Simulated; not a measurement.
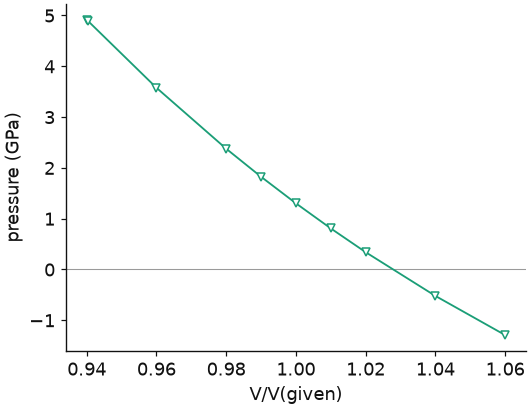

The figure shows the pressure against V/V(given) for CdSe, space group F-43m (No. 216).

Cell as given: a = 4.342 Å, b = 4.342 Å, c = 4.342 Å, α = 60.00°, β = 60.00°, γ = 60.00°; 2 atoms.

Method: periodic Kohn-Sham DFT of a crystal at fixed atoms, scaled to the stated factor times the given cell; pressure positive in compression. Level: PBE.

- method: all-electron PAW
- relativity: scalar
- k mesh: 8×8×8
- occupations: Fermi–Dirac
- smearing width: 0.03 eV
- nucleus: Gaussian

V(given) is 28.94 Å³/atom.

> What does the pressure do across the range?

It falls from 4.918 GPa at V/V(given) 0.9400 to −1.293 GPa at 1.0600, and changes sign near 1.028.

> What does the calculation give for the volume at zero pressure from a fit of the pressures?

29.7 Å³/atom.

> What does the calculation give for the bulk modulus from that fit?

44.8 GPa.

Time and hardware: 10 timed runs behind this (inputs of 2 atoms) took 6.8 to 17 s of wall time each (median 7.2 s), on one thread of Arm Neoverse V1. The hosts were shared with other jobs. The program was a development build.
